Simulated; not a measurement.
# Single-point calculation, with input and output: C (part 1 of 2)

C (slab, 40 atoms in the cell), computed with DFT PBE+D3(BJ), scalar-relativistic, plane waves, PAW, no spin polarisation.

The structure derives from an entry of the Crystallography Open Database. It belongs to a series of runs on one base structure; here: (1 1 1) slab cut from the bulk.

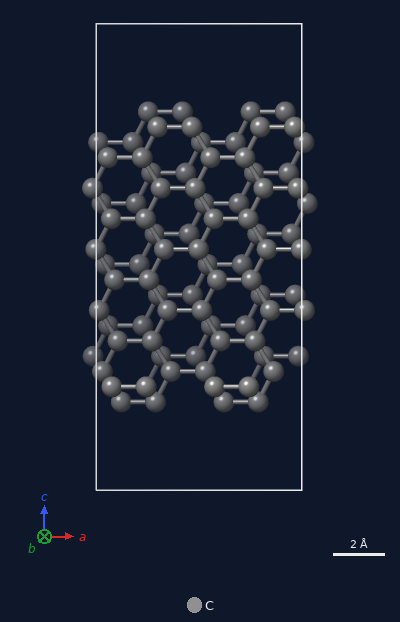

Figure 1. The structure as given in the input (ball-and-stick view of the 2 × 1 repeat of the cell, with the vacuum cut short, along the b axis). An atom can appear more than once, as a periodic image. Near neighbours in the periodic cell (some may lie outside the picture): C has 2 C at 1.42 Å; C has 3 C at 1.42 Å.

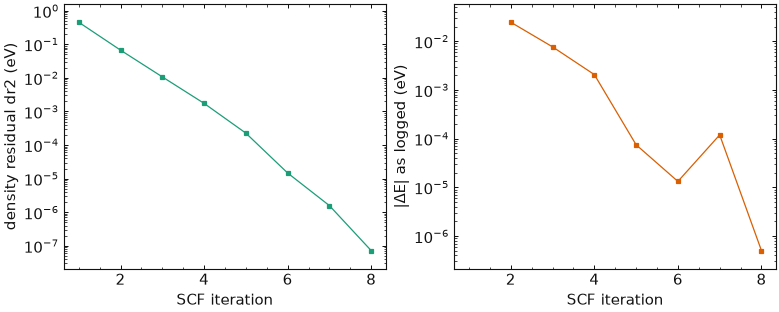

Figure 2. Convergence of the self-consistent field: density residual dr2 and size of the energy change against the SCF iteration. The residual falls at every step.

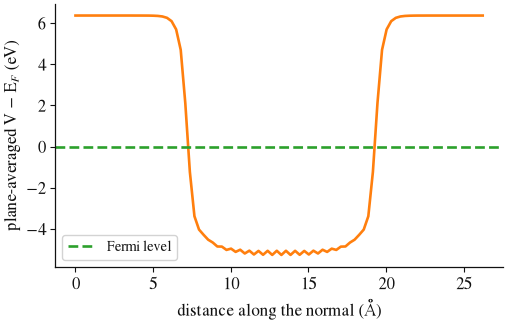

Figure 3. Plane average of the electrostatic potential energy of an electron across the cell, from the Fermi level. The vacuum level lies 6.37 eV above the Fermi level.

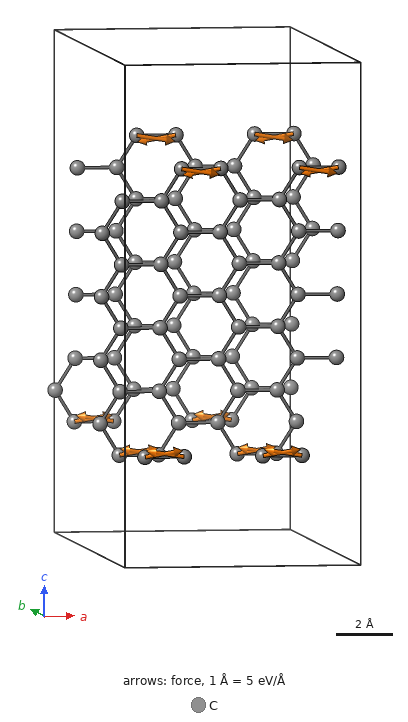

Figure 4. Forces on the atoms as orange arrows (ball-and-stick view of the 2 × 1 repeat of the cell, with the vacuum cut short, seen slightly off an axis); the smallest are left out. The largest act on C1, C2, C39, C40 (7.21 eV/Å); C3, C37 (7.09 eV/Å); C4, C38 (7.08 eV/Å). Atoms are counted from 1 in the order of the input and aren't labelled in the picture. The geometry is not a stationary point of this energy.

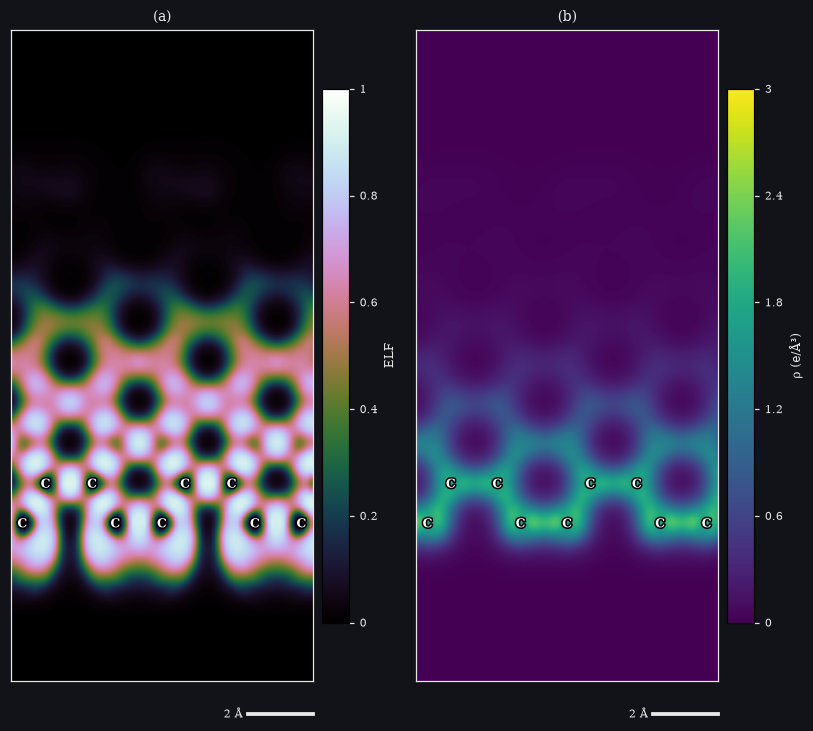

Figure 5. (a) ELF; (b) valence charge density (pseudo) on the (010) plane of the calculation cell, a cut from vacuum to vacuum. The density dies away to nearly zero in the vacuum. The plotted fields are those of the smooth pseudo-waves, so they aren't physical inside the PAW spheres.

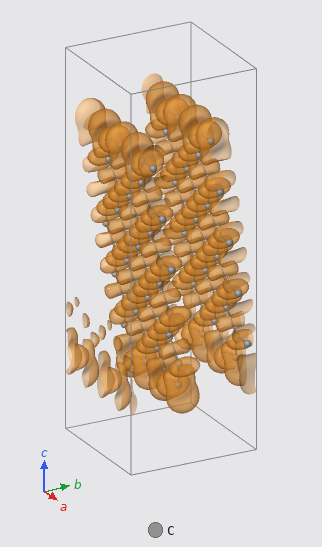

Figure 6. Isosurface of the electron localisation function at 0.75 (orange), seen slightly off an axis. Core shells and regions of very low density are left out. Sticks mark near contacts. Along the contacts the grid gives the following. C–C (1.42 Å): the ELF peaks at about 0.95 between the atoms, which marks localised, shared-pair bonding.

These pictures come from the run below.

The input:
```yaml
crystal:
  lattice:
    - [4.2694700189, 0.0, 0.0]
    - [-2.1347350095, 6.8502192692, 0.0]
    - [0.0, 0.0, 26.5175833203]
  atoms:
    - { symbol: C, position: [0.2431167642, 0.4862335284, 0.2828312049] }
    - { symbol: C, position: [0.5764500807, 0.4862334946, 0.2828312033] }
    - { symbol: C, position: [0.4850239838, 0.9700479677, 0.3056910782] }
    - { symbol: C, position: [0.1516906336, 0.9700479339, 0.3056910766] }
    - { symbol: C, position: [0.7269312035, 0.453862407, 0.3285509514] }
    - { symbol: C, position: [0.06026452, 0.4538623733, 0.3285509498] }
    - { symbol: C, position: [0.9688384232, 0.9376768463, 0.3514108247] }
    - { symbol: C, position: [0.635505073, 0.9376768126, 0.3514108231] }
    - { symbol: C, position: [0.2107456428, 0.4214912856, 0.3742706979] }
    - { symbol: C, position: [0.5440789593, 0.4214912519, 0.3742706963] }
    - { symbol: C, position: [0.4526528625, 0.9053057249, 0.3971305712] }
    - { symbol: C, position: [0.1193195123, 0.9053056912, 0.3971305696] }
    - { symbol: C, position: [0.6945600821, 0.3891201642, 0.4199904444] }
    - { symbol: C, position: [0.0278933986, 0.3891201305, 0.4199904428] }
    - { symbol: C, position: [0.9364673018, 0.8729346036, 0.4428503177] }
    - { symbol: C, position: [0.6031339516, 0.8729345698, 0.4428503161] }
    - { symbol: C, position: [0.1783745214, 0.3567490429, 0.4657101909] }
    - { symbol: C, position: [0.5117078379, 0.3567490091, 0.4657101893] }
    - { symbol: C, position: [0.4202817411, 0.8405634822, 0.4885700642] }
    - { symbol: C, position: [0.0869483909, 0.8405634484, 0.4885700626] }
    - { symbol: C, position: [0.6621889607, 0.3243779215, 0.5114299374] }
    - { symbol: C, position: [0.9955222772, 0.3243778877, 0.5114299358] }
    - { symbol: C, position: [0.9040961804, 0.8081923608, 0.5342898107] }
    - { symbol: C, position: [0.5707628302, 0.8081923271, 0.5342898091] }
    - { symbol: C, position: [0.1460034001, 0.2920068001, 0.5571496839] }
    - { symbol: C, position: [0.4793367165, 0.2920067664, 0.5571496823] }
    - { symbol: C, position: [0.3879106197, 0.7758212394, 0.5800095572] }
    - { symbol: C, position: [0.0545772695, 0.7758212057, 0.5800095556] }
    - { symbol: C, position: [0.6298178394, 0.2596356787, 0.6028694304] }
    - { symbol: C, position: [0.9631511558, 0.259635645, 0.6028694288] }
    - { symbol: C, position: [0.871725059, 0.7434501181, 0.6257293037] }
    - { symbol: C, position: [0.5383917088, 0.7434500843, 0.6257293021] }
    - { symbol: C, position: [0.1136322787, 0.2272645574, 0.6485891769] }
    - { symbol: C, position: [0.4469655951, 0.2272645236, 0.6485891753] }
    - { symbol: C, position: [0.3555394983, 0.7110789967, 0.6714490502] }
    - { symbol: C, position: [0.0222061481, 0.7110789629, 0.6714490486] }
    - { symbol: C, position: [0.597446718, 0.194893436, 0.6943089234] }
    - { symbol: C, position: [0.9307800345, 0.1948934022, 0.6943089218] }
    - { symbol: C, position: [0.8393539376, 0.6787078753, 0.7171687967] }
    - { symbol: C, position: [0.5060205874, 0.6787078415, 0.7171687951] }
basis:
  ecutwfc: 420
kpoints:
  mp_grid: { grid: [9, 5, 1] }
hamiltonian:
  xc: pbe
  dispersion: d3bj
scf:
  occupations: { method: gaussian, width: 0.1 }
output:
  forces: true
  stress: true
  eigenvalues: true
  write_density: true
  write_potential: true
  elf: true
  volumetric_format: npy
efield:
  axis: 3
  dipole_correction: true
  ramp_width: 0.04
```

Command:
```bash
dft run input.yaml --threads 4 --pin off --max-ram 10240MiB --backend cpu --events-out ev --progress --plain --runs-dir out
```

The program's output:
```
Engine: dft, x86_64-unknown-linux-gnu
Pseudopotentials: kind: paw
Pseudopotential: C, paw, valence charge 4, recommended cutoff 420 eV (normal), C.paw
Functional definition: PBE
  parameter kappa = 0.804
  parameter beta = 0.06672455060314922
  exchange = pbe_x(kappa = kappa, mu = beta*pi^2/3)
  correlation = pbe_c(beta = beta)
Crystal: 40 atoms, lattice volume = 775.555 Å³
Basis set: ecut = 420 eV, 15089 PW (Γ), exchange–correlation on 60×96×360 points (8 copies of the dense FFT grid, shifted against one another)
Bands: 120, of which v1, the nominal top of the filled ones, is band 80 counted from 1 (79 counted from 0)
Symmetry: 1 space group operations
k-points: 23 of 45 (time reversal used)
Non-local potential: C, projectors of the file, l = 0: 2, l = 1: 2, l = 2: 1
PAW form: soft (Blöchl's): semilocal exchange-correlation on the pseudo side does not see the compensation charge
PAW one-centre angular grid: C, 110 points (default); XC on 64 Gauss nodes
Initial density: superposition of atomic densities (neutral atoms: chi_scale 0, normalization atom), corrected by the library's trained network
Initial wavefunctions: pseudopotential atomic-orbital guess
Functional: x = pbe(κ = 0.804, μ = 0.2195149727645171), c = pbe(β = 0.06672455060314922)
```

The PBE+D3(BJ) single point behind this (40 atoms in its input) took 3 min on 4 threads of Intel Xeon at 2.5 GHz (Skylake/Cascade Lake), with a peak memory of 2.8 GiB. The host was shared, and the program was a development build.
